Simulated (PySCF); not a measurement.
## Energy of AlP along an even scaling of the cell

System: AlP (2 atoms in the cell).
Method: Kohn-Sham DFT of a periodic cell in Gaussian orbitals, PBEsol, DZVP-MOLOPT-SR/GTH-PBE, no spin polarisation (PySCF 2.14.0).

The 7 runs differ only in the geometry, by an even scaling of the cell at fixed fractional positions. The structure derives from an entry of the Crystallography Open Database.

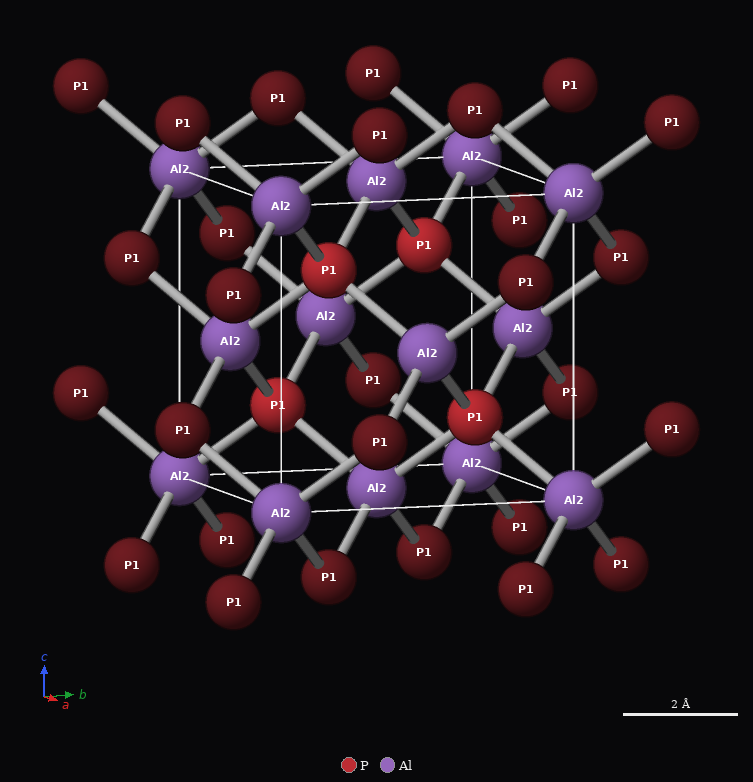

Figure 1. The structure of run 4 (ball-and-stick view of the cell 4 times as large as that of the calculation, set on its symmetry axes, seen slightly off an axis; neighbours outside the cell are drawn fainter; atoms are numbered from 1 in the order of the input). An atom can appear more than once, as a periodic image.

## Input of run 4
```python
import json
import numpy as np
from pyscf.pbc import gto, scf, dft, df

cell = gto.Cell()
cell.basis = {'Al': 'DZVP-MOLOPT-SR-GTH-q3', 'P': 'DZVP-MOLOPT-SR-GTH-q5'}
cell.pseudo = {'Al': 'GTH-PBE-q3', 'P': 'GTH-PBE-q5'}
cell.fromfile('AlP.xyz')
cell.ke_cutoff = 50  # hartree
cell.exp_to_discard = 0.02
cell.precision = 1e-08
cell.space_group_symmetry = True
cell.symmorphic = False
cell.max_memory = 5880  # MB
cell.verbose = 4
cell.build()

res = {}
kpts = cell.make_kpts([6, 6, 6], space_group_symmetry=True, time_reversal_symmetry=True)
cell.space_group_symmetry = False  # the mesh holds the operations; no search on the supercells of the integral code
mf = dft.KRKS(cell, kpts, xc='pbesol')
mf = mf.multigrid_numint()
mf = mf.smearing(sigma=0.00183747, method='fermi')  # hartree
mf.conv_tol = 1e-07
mf.max_cycle = 60

mf.kernel()
res.update(converged=bool(mf.converged), e_tot=mf.e_tot, nelec=cell.nelectron, nao=cell.nao, mesh=list(map(int, cell.mesh)), a=cell.lattice_vectors().tolist(), coords=cell.atom_coords().tolist(),
           mo_energy=[np.real(x).tolist() for x in mf.mo_energy], mo_occ=[np.real(x).tolist() for x in mf.mo_occ])
res.update(e_free=mf.e_free, e_zero=mf.e_zero)
res.update(kpts=kpts.kpts_scaled_ibz.tolist(), weights=kpts.weights_ibz.tolist())
res['parts'] = {k: float(np.real(v)) for k, v in mf.scf_summary.items() if np.isscalar(v)}
json.dump(res, open('results.json', 'w'))
if not mf.converged:
    raise SystemExit('SCF not converged')

print('levels (eV)')
for i, kp in enumerate(res['kpts'][:40]):
    print('k %7.4f %7.4f %7.4f  ' % tuple(kp), ' '.join('%.3f' % (x * 27.211386) for x in res['mo_energy'][i][:9]))

mf = mf.to_khf()  # unfold to the whole mesh
kpts = mf.kpts
# Mulliken populations
dm, s = np.asarray(mf.make_rdm1()), np.asarray(mf.get_ovlp())
sites = cell.aoslice_by_atom()[:, 2:]
tot = np.einsum('kij,kji->i', dm, s).real / len(kpts)
res['mulliken'] = [cell.atom_charge(i) - tot[a0:a1].sum() for i, (a0, a1) in enumerate(sites)]
print('Mulliken charges', np.round(res['mulliken'], 5))
res['done'] = True
json.dump(res, open('results.json', 'w'))
```

## File AlP.xyz of run 4
```
2
Lattice="0.0000000000 2.7255000000 2.7255000000 2.7255000000 0.0000000000 2.7255000000 2.7255000000 2.7255000000 0.0000000000" Properties=species:S:1:pos:R:3 pbc="T T T"
P      4.0882500000      4.0882500000      4.0882500000
Al     0.0000000000      0.0000000000      0.0000000000
```

Command:
```bash
OMP_NUM_THREADS=4 python -u run.py > log
```

Run 2 has the same physical settings and fractional positions; its lattice vectors (Å) are:
```
   0.000000    2.688664    2.688664
   2.688664    0.000000    2.688664
   2.688664    2.688664    0.000000
```

## Results, with one run withheld

```csv
run,volume per atom (Å³),"free energy per atom, from the lowest run given (meV)",gap on the mesh (eV)
1,19.031,44.83,1.30
2,19.436,?,?
3,19.841,11.94,1.39
4,20.246,3.60,1.43
5,20.651,0.00,1.47
6,21.056,0.69,1.51
7,21.461,5.27,1.55
```

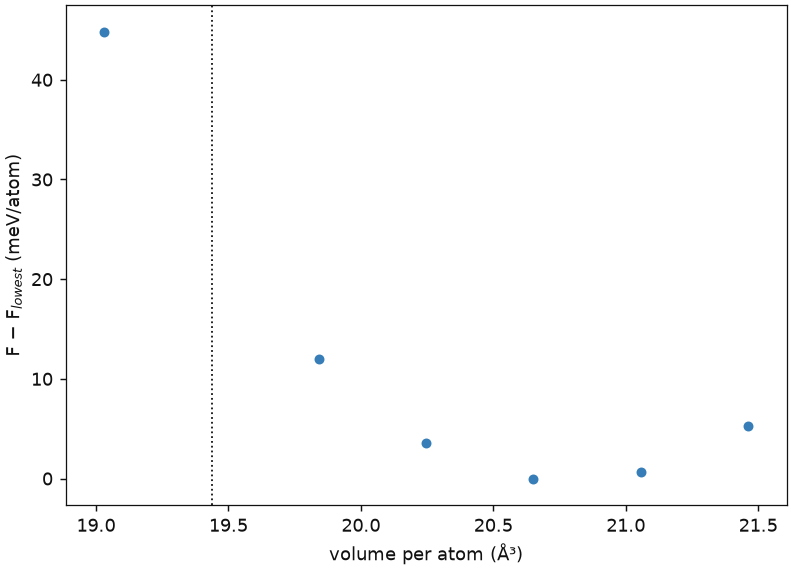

Figure 2. Free energy per atom of the runs given; the dotted line marks run 2.

What should run 2 give?

A cubic polynomial in V^(−2/3) (the Birch–Murnaghan form), fitted to the 6 runs given, misses them by under 0.01 meV per atom. With x = V^(−2/3) − 0.13414 Å⁻², it reads F = 2.1909 + 2607.8 x + 7.0323e+05 x² + 31872 x³ (meV per atom). At run 2 it gives 25.50 meV per atom, and the run itself gives 25.50. The fit has its minimum at 20.784 Å³ per atom, where V d²F/dV² gives 84.3 GPa: the bulk modulus at this level, since symmetry fixes the shape and the positions. The gap on the mesh goes, without turning, from 1.30 eV in run 1 to 1.55 eV in run 7; run 2 has 1.35 eV. These are gaps of this functional on this mesh, which can miss the band edges; they aren't the measured gap.

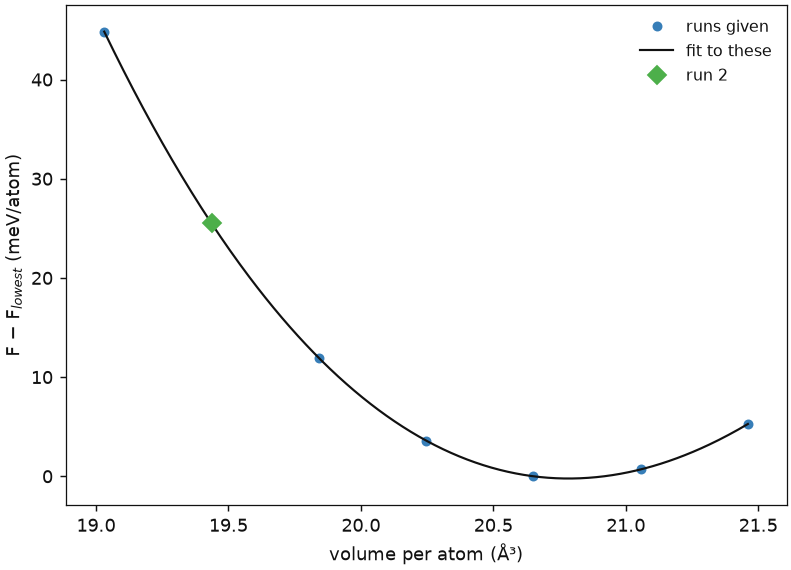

Figure 3. The fit and the withheld run.

## Output, shortened to warnings, some set-up lines, iterations and results (run 2)
```
k-points in IBZ                         weights
[...]
cycle= 1 E= -8.68452046886723  delta_E= -0.0546  |g|= 0.26  |ddm|=   10
cycle= 2 E= -8.68493807466727  delta_E= -0.000418  |g|= 0.233  |ddm|= 1.26
cycle= 3 E= -8.68671069609946  delta_E= -0.00177  |g|= 0.0043  |ddm|= 0.593
cycle= 4 E= -8.68671189802851  delta_E= -1.2e-06  |g|= 0.000255  |ddm|= 0.0192
cycle= 5 E= -8.68671190179359  delta_E= -3.77e-09  |g|= 5.98e-06  |ddm|= 0.00118
    sigma = 0.00183747  Optimized mu = 0.22797395439  entropy = 1.17128626511e-06
nelec by numeric integration = 8.000000000000009
    Total E(T) = -8.68671190179414  Free energy = -8.68671190394635  E0 = -8.68671190287024
Extra cycle  E= -8.68671190179414  delta_E= -5.52e-13  |g|= 5.64e-06  |ddm|= 2.99e-05
converged SCF energy = -8.68671190179414
levels (eV)
k  0.0000  0.0000  0.0000   -6.269 5.529 5.529 5.529 9.128 10.138 10.138 10.138 14.991
k  0.5000  0.5000  0.0000   -3.756 0.009 3.306 3.306 6.876 7.943 17.100 17.100 18.163
k  0.5000  0.5000  0.5000   -4.465 -0.283 4.740 4.740 8.438 10.395 10.395 14.971 17.921
k  0.6667  0.6667  0.0000   -4.700 1.399 3.698 3.698 7.604 8.814 14.284 14.284 16.314
k  0.6667  0.6667  0.3333   -3.934 0.461 1.728 3.980 8.273 12.123 13.451 13.781 15.108
k  0.6667  0.6667  0.6667   -5.111 0.993 4.892 4.892 8.691 10.660 10.660 14.000 15.677
k  0.8333  0.5000  0.3333   -3.712 0.312 2.405 2.657 8.756 9.997 13.556 14.066 17.225
k  0.8333  0.5000  0.5000   -4.004 0.440 2.570 3.579 7.660 9.519 14.396 14.510 17.553
k  0.8333  0.6667  0.3333   -3.932 0.340 2.187 3.401 9.557 10.685 12.730 13.705 14.842
k  0.8333  0.6667  0.5000   -4.442 0.956 2.668 3.830 9.352 10.628 11.220 14.024 15.836
k  0.8333  0.8333 -0.0000   -5.849 3.809 4.731 4.731 9.119 10.545 11.532 11.532 13.661
k  0.8333  0.8333  0.1667   -5.168 1.794 4.121 4.285 8.932 10.782 11.588 12.133 15.604
k  0.8333  0.8333  0.3333   -4.344 0.107 3.418 4.267 8.845 10.797 11.621 13.280 17.129
k  0.8333  0.8333  0.5000   -4.579 0.535 3.168 4.672 9.324 10.811 11.324 13.636 14.819
k  0.8333  0.8333  0.6667   -5.454 2.378 3.787 5.220 10.030 10.684 10.930 12.079 13.619
k  0.8333  0.8333  0.8333   -5.955 3.585 5.275 5.275 9.312 10.599 10.599 11.453 14.629
Mulliken charges [-0.44972  0.44972]
```

Timing: 7 timed runs behind this (inputs of 2 atoms) took 45 to 54 s of wall time each (median 51 s), on 4 threads of Intel Xeon at 2.5 GHz (Skylake/Cascade Lake). The hosts were shared with other jobs, which can slow a run.
